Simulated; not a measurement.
Geometry relaxation of Al$_{4}$Ni$_{4}$HO (part 3 of 3)

Al$_{4}$Ni$_{4}$HO (slab, 10 atoms in the cell); DFT PBEsol, scalar-relativistic, plane waves, PAW, no spin polarisation; cutoff 420 eV, 10×7×1 k-mesh, Gaussian smearing of 0.1 eV. The structure derives from an entry of the Crystallography Open Database. The input holds or restrains some coordinates. It belongs to a series of runs on one base structure; here: OH put at a top Al site.

Geometry of the input (Å; fractional positions):
```
2.8622  0.0000  0.0000
0.0000  4.0477  0.0000
0.0000  0.0000  25.9516
Al 0.0000  0.5000  0.3275
Ni 0.5000  0.0000  0.3275
Al 0.0000  0.0000  0.4055
Ni 0.5000  0.5000  0.4055
Al 0.0000  0.5000  0.4833
Ni 0.5000  0.0000  0.4823
Al 0.0000  0.0000  0.5640
Ni 0.5000  0.5000  0.5567
O  0.0000  0.0000  0.6364
H  -0.0188  -0.0979  0.6703
```

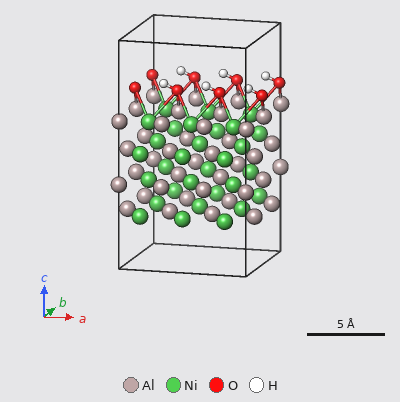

Figure 1. The geometry at step 9 of the log (ball-and-stick view of the 3 × 2 repeat of the cell, with the vacuum cut short, seen slightly off an axis).

**Log, continued**
```
  k-point 2: bands = ["-101.2095", "-101.1198", "-100.9894", "-100.6991", "-61.7936", "-61.7620", "-61.7400", "-61.6893", "-61.6764", "-61.6673", "-61.6294", "-61.5319", "-61.4878", "-61.3522", "-61.2686", "-61.1348", "-19.1125", "-8.2201", "-7.2867", "-6.2469", "-4.7516", "-4.3881", "-3.6699", "-2.9714", "-2.5825", "-2.0800", "-1.7450", "-1.2264", "-0.9135", "-0.7554", "-0.5774", "-0.5144", "-0.2877", "-0.2427", "-0.1698", "-0.0168", "0.0339", "0.0571", "0.2502", "0.2959", "0.3723", "0.4633", "0.5147", "0.7867", "1.0955", "1.6745", "2.0335", "3.0218", "4.1493", "5.5624", "6.1039", "6.5429", "6.9737", "7.3387", "7.4356", "8.2249"]
  k-point 35: bands = ["-101.2079", "-101.1182", "-100.9879", "-100.6975", "-61.7918", "-61.7865", "-61.7378", "-61.7003", "-61.6872", "-61.6661", "-61.6274", "-61.5517", "-61.4905", "-61.3501", "-61.2927", "-61.1328", "-18.6226", "-7.0783", "-4.5331", "-3.8681", "-3.4855", "-3.2652", "-2.8837", "-2.8411", "-2.5136", "-2.1105", "-1.7025", "-1.3471", "-1.0999", "-1.0135", "-0.8463", "-0.5516", "-0.4663", "-0.2521", "-0.1993", "-0.0282", "0.1192", "0.2043", "0.3097", "0.5098", "0.6133", "0.7032", "1.0111", "1.0957", "1.2110", "1.3506", "1.4679", "1.6550", "3.8498", "4.3265", "4.3530", "5.0350", "5.4829", "5.9149", "6.3301", "6.9579"]
--- Relaxed structure (16 steps of the walk, 16 accepted, 0 SCFs on fresh bases) ---
  F+E_penalty+E_count = -25897.91118781 eV   max|allowed force component| = 2.742e-2 eV/Å
  atoms:
    - { symbol: Al, position: [0.0, 0.5, 0.32753317030000006] }
    - { symbol: Ni, position: [0.5, 0.0, 0.32753317030000006] }
    - { symbol: Al, position: [0.0, 0.0, 0.4055190752000001] }
    - { symbol: Ni, position: [0.5, 0.5, 0.4055190752000001] }
    - { symbol: Al, position: [-0.0035167837531284224, 0.5136504122025931, 0.4815705011924491] }
    - { symbol: Ni, position: [0.5031993282527575, 0.012795336924573169, 0.48660077266450996] }
    - { symbol: Al, position: [0.009208775166094713, 0.019978796356993584, 0.5645142472498361] }
    - { symbol: Ni, position: [0.4849238693634846, 0.49941400255900975, 0.5547676270053477] }
    - { symbol: O, position: [0.2578616282992007, -0.22055568798508962, 0.6182294529071749] }
    - { symbol: H, position: [0.013788717408290142, -0.33845542401207823, 0.6371975139228442] }
```

**Trajectory as extended XYZ (Å, eV, eV/Å), 16 frames, from step=1 to step=16**
```
10
Lattice="2.8622 0.0000 0.0000 0.0000 4.0477 0.0000 0.0000 0.0000 25.9516" Properties=species:S:1:pos:R:3:forces:R:3 step=1 energy=-25896.98328
Al    0.0000    2.0239    8.5000    0.0001   0.0032  -0.5466
Ni    1.4311    0.0000    8.5000    0.0001  -0.0023   0.7345
Al    0.0000    0.0000   10.5239   -0.0001   0.0016  -0.5086
Ni    1.4311    2.0239   10.5239   -0.0005  -0.0292   0.3402
Al    0.0000    2.0239   12.5435    0.0002   0.0174   0.0204
Ni    1.4311    0.0000   12.5169   -0.0015  -0.0011   0.4438
Al    0.0000    0.0000   14.6359   -0.0211  -0.0981   2.7800
Ni    1.4311    2.0239   14.4483   -0.0001   0.0025  -0.5374
O     0.0000    0.0000   16.5159    0.1068   0.3822  -2.3501
H    -0.0537   -0.3964   17.3959   -0.0840  -0.2763  -0.3751
10
Lattice="2.8622 0.0000 0.0000 0.0000 4.0477 0.0000 0.0000 0.0000 25.9516" Properties=species:S:1:pos:R:3:forces:R:3 step=2 energy=-25897.24396
Al    0.0000    2.0239    8.5000    0.0004   0.0046  -0.5539
Ni    1.4311    0.0000    8.5000    0.0003  -0.0045   0.7346
Al    0.0000    0.0000   10.5239    0.0027   0.0163  -0.4709
Ni    1.4311    2.0239   10.5239    0.0021  -0.0360   0.2878
Al    0.0015    2.0339   12.5259    0.0006   0.0138  -0.0090
Ni    1.4325    0.0095   12.5353   -0.0033   0.0018   0.3426
Al    0.0038    0.0177   14.6449   -0.0586  -0.1061   1.8577
Ni    1.4338    2.0402   14.4067   -0.0055  -0.0161  -0.4832
O     0.0060   -0.0372   16.4422    0.1915   0.1466  -1.0016
H    -0.1508   -0.5144   17.2760   -0.1293  -0.0195  -0.7026
10
Lattice="2.8622 0.0000 0.0000 0.0000 4.0477 0.0000 0.0000 0.0000 25.9516" Properties=species:S:1:pos:R:3:forces:R:3 step=3 energy=-25897.42745
Al    0.0000    2.0239    8.5000    0.0006   0.0051  -0.5592
Ni    1.4311    0.0000    8.5000    0.0003  -0.0064   0.7319
Al    0.0000    0.0000   10.5239    0.0031   0.0352  -0.3414
Ni    1.4311    2.0239   10.5239    0.0041  -0.0389   0.2147
Al    0.0022    2.0434   12.4999   -0.0003  -0.0001  -0.1091
Ni    1.4325    0.0184   12.5857   -0.0017   0.0081   0.1494
Al    0.0076    0.0372   14.7158   -0.1797   0.0534  -0.8613
Ni    1.4353    2.0543   14.3377   -0.0093  -0.0234  -0.1785
O     0.1134   -0.0510   16.3900   -0.2090  -0.9091   2.5959
H    -0.2897   -0.5690   17.1514    0.3924   0.8763  -1.6420
10
Lattice="2.8622 0.0000 0.0000 0.0000 4.0477 0.0000 0.0000 0.0000 25.9516" Properties=species:S:1:pos:R:3:forces:R:3 step=4 energy=-25897.54827
Al    0.0000    2.0239    8.5000    0.0012   0.0068  -0.5596
Ni    1.4311    0.0000    8.5000    0.0002  -0.0112   0.7209
Al    0.0000    0.0000   10.5239    0.0105   0.0609  -0.3272
Ni    1.4311    2.0239   10.5239    0.0170  -0.0537   0.1308
Al    0.0066    2.0546   12.4800    0.0011   0.0051  -0.0817
Ni    1.4368    0.0310   12.6022    0.0047  -0.0008   0.1064
Al    0.0239    0.0664   14.7338   -0.2144   0.1574  -0.4948
Ni    1.4435    2.0739   14.3065   -0.0163  -0.0449   0.1087
O     0.2202   -0.2013   16.4126   -1.0894  -1.0029   2.4628
H    -0.4748   -0.5312   17.1051    1.2867   0.8829  -2.0645
10
Lattice="2.8622 0.0000 0.0000 0.0000 4.0477 0.0000 0.0000 0.0000 25.9516" Properties=species:S:1:pos:R:3:forces:R:3 step=5 energy=-25897.68369
Al    0.0000    2.0239    8.5000    0.0022   0.0085  -0.5520
Ni    1.4311    0.0000    8.5000    0.0004  -0.0147   0.7153
Al    0.0000    0.0000   10.5239    0.0206   0.0760  -0.2855
Ni    1.4311    2.0239   10.5239    0.0332  -0.0673   0.1428
Al    0.0125    2.0621   12.4837    0.0043   0.0131  -0.0383
Ni    1.4437    0.0390   12.6159    0.0077  -0.0091   0.0931
Al    0.0439    0.0895   14.7427   -0.1160   0.1878  -0.2977
Ni    1.4533    2.0864   14.3220    0.0065  -0.0865   0.0879
O     0.2436   -0.3635   16.4104   -1.3496  -0.2651   1.4689
H    -0.6079   -0.4557   16.9855    1.3912   0.1562  -1.3348
10
Lattice="2.8622 0.0000 0.0000 0.0000 4.0477 0.0000 0.0000 0.0000 25.9516" Properties=species:S:1:pos:R:3:forces:R:3 step=6 energy=-25897.73741
Al    0.0000    2.0239    8.5000    0.0026   0.0090  -0.5494
Ni    1.4311    0.0000    8.5000    0.0003  -0.0150   0.7149
Al    0.0000    0.0000   10.5239    0.0244   0.0782  -0.2689
Ni    1.4311    2.0239   10.5239    0.0394  -0.0702   0.1595
Al    0.0151    2.0637   12.4878    0.0022   0.0110  -0.0250
Ni    1.4467    0.0396   12.6213    0.0060  -0.0019   0.0688
Al    0.0464    0.0974   14.7380   -0.0047   0.1719  -0.3129
Ni    1.4567    2.0859   14.3328   -0.0053  -0.0419   0.0047
O     0.2106   -0.3606   16.4169   -0.9007  -0.2144   0.4155
H    -0.7062   -0.4897   16.8220    0.8355   0.0733  -0.2071
10
Lattice="2.8622 0.0000 0.0000 0.0000 4.0477 0.0000 0.0000 0.0000 25.9516" Properties=species:S:1:pos:R:3:forces:R:3 step=7 energy=-25897.76311
Al    0.0000    2.0239    8.5000    0.0011   0.0121  -0.5542
Ni    1.4311    0.0000    8.5000    0.0001  -0.0202   0.7072
Al    0.0000    0.0000   10.5239    0.0123   0.1046  -0.2525
Ni    1.4311    2.0239   10.5239    0.0096  -0.0985   0.0807
Al    0.0025    2.0731   12.4708    0.0298   0.0027   0.0374
Ni    1.4401    0.0457   12.6412   -0.0151   0.0612  -0.0211
Al    0.0397    0.1747   14.7484   -0.1602  -0.0816  -0.0189
Ni    1.4371    2.1182   14.3126    0.0718   0.0360   0.1789
O     0.0614   -0.4803   16.3822    0.0908  -0.0495  -0.0682
H    -0.8023   -0.6340   16.8273   -0.0391   0.0341  -0.0886
10
Lattice="2.8622 0.0000 0.0000 0.0000 4.0477 0.0000 0.0000 0.0000 25.9516" Properties=species:S:1:pos:R:3:forces:R:3 step=8 energy=-25897.77709
Al    0.0000    2.0239    8.5000    0.0002   0.0131  -0.5481
Ni    1.4311    0.0000    8.5000    0.0003  -0.0220   0.7007
Al    0.0000    0.0000   10.5239    0.0026   0.1086  -0.2615
Ni    1.4311    2.0239   10.5239    0.0007  -0.1025   0.1025
Al    0.0001    2.0772   12.4776    0.0072   0.0167   0.0158
Ni    1.4324    0.0512   12.6360   -0.0049   0.0360  -0.0111
Al    0.0137    0.1642   14.7220   -0.0304   0.0326  -0.0911
Ni    1.4322    2.1163   14.3249    0.0212  -0.0490   0.1142
O     0.0781   -0.5672   16.3266    0.0549   0.0252  -0.0438
H    -0.7956   -0.6674   16.7676   -0.0518  -0.0586   0.0226
10
Lattice="2.8622 0.0000 0.0000 0.0000 4.0477 0.0000 0.0000 0.0000 25.9516" Properties=species:S:1:pos:R:3:forces:R:3 step=9 energy=-25897.78577
Al    0.0000    2.0239    8.5000   -0.0005   0.0148  -0.5423
Ni    1.4311    0.0000    8.5000    0.0003  -0.0248   0.6953
Al    0.0000    0.0000   10.5239   -0.0052   0.1194  -0.2739
Ni    1.4311    2.0239   10.5239   -0.0058  -0.1092   0.1247
Al   -0.0017    2.0862   12.4852   -0.0092   0.0221  -0.0190
Ni    1.4264    0.0607   12.6310    0.0058   0.0110  -0.0091
Al   -0.0059    0.1645   14.6915    0.0514   0.0729  -0.0315
Ni    1.4292    2.1149   14.3404   -0.0790  -0.0681   0.0468
O     0.1071   -0.6446   16.2645   -0.2166  -0.0741   0.1229
H    -0.7694   -0.8177   16.6969    0.2587   0.0360  -0.1140
10
Lattice="2.8622 0.0000 0.0000 0.0000 4.0477 0.0000 0.0000 0.0000 25.9516" Properties=species:S:1:pos:R:3:forces:R:3 step=10 energy=-25897.79580
Al    0.0000    2.0239    8.5000   -0.0014   0.0166  -0.5377
Ni    1.4311    0.0000    8.5000   -0.0004  -0.0279   0.6913
Al    0.0000    0.0000   10.5239   -0.0075   0.1351  -0.2779
Ni    1.4311    2.0239   10.5239   -0.0140  -0.1207   0.1266
Al   -0.0065    2.0978   12.4884   -0.0060   0.0115  -0.0499
Ni    1.4243    0.0705   12.6324    0.0122  -0.0017   0.0020
Al   -0.0036    0.1832   14.6755    0.0321  -0.0474   0.0635
Ni    1.4194    2.1147   14.3540   -0.1205  -0.0266   0.0870
O     0.1659   -0.7625   16.1892   -0.1574   0.0082   0.0443
H    -0.6942   -0.9856   16.6314    0.2627   0.0531  -0.1492
10
Lattice="2.8622 0.0000 0.0000 0.0000 4.0477 0.0000 0.0000 0.0000 25.9516" Properties=species:S:1:pos:R:3:forces:R:3 step=11 energy=-25897.82257
Al    0.0000    2.0239    8.5000   -0.0037   0.0175  -0.5346
Ni    1.4311    0.0000    8.5000   -0.0024  -0.0292   0.6827
Al    0.0000    0.0000   10.5239   -0.0173   0.1419  -0.2862
Ni    1.4311    2.0239   10.5239   -0.0374  -0.1199   0.1320
Al   -0.0193    2.1044   12.4909   -0.0029  -0.0089  -0.0020
Ni    1.4170    0.0745   12.6313    0.0228   0.0144  -0.0122
Al   -0.0092    0.1817   14.6531    0.0507  -0.1083   0.1533
Ni    1.3907    2.1060   14.3768   -0.1725   0.0319   0.0406
O     0.2947   -0.8078   16.1389   -0.2019  -0.0003  -0.0280
H    -0.5540   -1.1017   16.5663    0.3641   0.0609  -0.1457
10
Lattice="2.8622 0.0000 0.0000 0.0000 4.0477 0.0000 0.0000 0.0000 25.9516" Properties=species:S:1:pos:R:3:forces:R:3 step=12 energy=-25897.86032
Al    0.0000    2.0239    8.5000   -0.0053   0.0187  -0.5326
Ni    1.4311    0.0000    8.5000   -0.0049  -0.0316   0.6716
Al    0.0000    0.0000   10.5239   -0.0199   0.1477  -0.2799
Ni    1.4311    2.0239   10.5239   -0.0529  -0.1193   0.1370
Al   -0.0298    2.1094   12.4935    0.0044  -0.0049  -0.0048
Ni    1.4158    0.0811   12.6335    0.0148   0.0329  -0.0117
Al   -0.0043    0.1855   14.6506   -0.0223  -0.0881   0.0550
Ni    1.3620    2.1100   14.3896   -0.1090   0.0024   0.0620
O     0.4180   -0.8445   16.0901   -0.2215  -0.0763   0.0994
H    -0.3992   -1.2114   16.5227    0.4166   0.1188  -0.1963
10
Lattice="2.8622 0.0000 0.0000 0.0000 4.0477 0.0000 0.0000 0.0000 25.9516" Properties=species:S:1:pos:R:3:forces:R:3 step=13 energy=-25897.89249
Al    0.0000    2.0239    8.5000   -0.0073   0.0198  -0.5320
Ni    1.4311    0.0000    8.5000   -0.0073  -0.0343   0.6574
Al    0.0000    0.0000   10.5239   -0.0312   0.1507  -0.2819
Ni    1.4311    2.0239   10.5239   -0.0731  -0.1089   0.1615
Al   -0.0422    2.1140   12.5001   -0.0053   0.0103   0.0172
Ni    1.4098    0.0912   12.6306   -0.0150   0.0284  -0.0199
Al   -0.0210    0.1677   14.6379    0.0189  -0.1057   0.1596
Ni    1.3242    2.1002   14.4126    0.0588  -0.0297  -0.0782
O     0.5587   -0.8517   16.0619   -0.0973   0.0509  -0.0963
H    -0.2206   -1.2803   16.4861    0.1586   0.0186   0.0121
10
Lattice="2.8622 0.0000 0.0000 0.0000 4.0477 0.0000 0.0000 0.0000 25.9516" Properties=species:S:1:pos:R:3:forces:R:3 step=14 energy=-25897.90649
Al    0.0000    2.0239    8.5000   -0.0044   0.0179  -0.5366
Ni    1.4311    0.0000    8.5000   -0.0065  -0.0337   0.6508
Al    0.0000    0.0000   10.5239   -0.0078   0.1414  -0.2855
Ni    1.4311    2.0239   10.5239   -0.0356  -0.0960   0.1663
Al   -0.0257    2.1078   12.4984    0.0085   0.0137  -0.0256
Ni    1.4254    0.0874   12.6275    0.0062  -0.0200   0.0256
Al    0.0114    0.1331   14.6584   -0.0682   0.0634  -0.1603
Ni    1.3636    2.0713   14.3950    0.0676  -0.0004   0.0318
O     0.6948   -0.8376   16.0477   -0.2299  -0.2134   0.2817
H    -0.0337   -1.2955   16.5334    0.2701   0.1269  -0.1483
10
Lattice="2.8622 0.0000 0.0000 0.0000 4.0477 0.0000 0.0000 0.0000 25.9516" Properties=species:S:1:pos:R:3:forces:R:3 step=15 energy=-25897.91022
Al    0.0000    2.0239    8.5000   -0.0011   0.0121  -0.5340
Ni    1.4311    0.0000    8.5000   -0.0056  -0.0247   0.6464
Al    0.0000    0.0000   10.5239    0.0129   0.0855  -0.2701
Ni    1.4311    2.0239   10.5239    0.0024  -0.0806   0.1714
Al   -0.0072    2.0710   12.4966    0.0003   0.0056   0.0372
Ni    1.4398    0.0421   12.6339    0.0080   0.0338  -0.0095
Al    0.0242    0.0863   14.6571    0.0148  -0.0023   0.0015
Ni    1.3976    2.0269   14.4037   -0.0632  -0.0195  -0.0308
O     0.7168   -0.8846   16.0551    0.0705  -0.0029  -0.0353
H     0.0179   -1.3678   16.5404   -0.0389  -0.0065   0.0235
10
Lattice="2.8622 0.0000 0.0000 0.0000 4.0477 0.0000 0.0000 0.0000 25.9516" Properties=species:S:1:pos:R:3:forces:R:3 step=16 energy=-25897.91119
Al    0.0000    2.0239    8.5000   -0.0014   0.0128  -0.5350
Ni    1.4311    0.0000    8.5000   -0.0061  -0.0263   0.6442
Al    0.0000    0.0000   10.5239    0.0130   0.0958  -0.2877
Ni    1.4311    2.0239   10.5239   -0.0012  -0.0756   0.1740
Al   -0.0101    2.0791   12.4975   -0.0014  -0.0045  -0.0170
Ni    1.4402    0.0518   12.6281   -0.0064   0.0048   0.0000
Al    0.0264    0.0809   14.6500   -0.0050  -0.0169   0.0188
Ni    1.3879    2.0215   14.3971    0.0199  -0.0080   0.0114
O     0.7380   -0.8927   16.0440    0.0108   0.0274  -0.0256
H     0.0395   -1.3700   16.5363   -0.0224  -0.0095   0.0169
```

**Results in brief**

```csv
quantity,value
outcome,converged under the restraints of the input
electrons treated,91
free energy,−25897.9112 eV
"work function, top face",3.65 eV
"work function, bottom face",4.98 eV
Fermi energy,1.898 eV
gap on the k-point mesh,none (metallic)
final volume,300.65 Å³
work function (upper face),3.65 eV
"largest force (length of the vector) at the end, held atoms and coordinates included",0.645 eV/Å
hardware,"4 threads of Intel Xeon (Granite Rapids), 32 GiB of memory available, shared host"
wall time,3.1 min (CPU time 12 min)
peak memory,0.97 GiB
```

**Notes**

Warnings of the run: the exchange-correlation potential is rough where the density is thin. The run has no spin polarisation, so a magnetic state may lie lower.
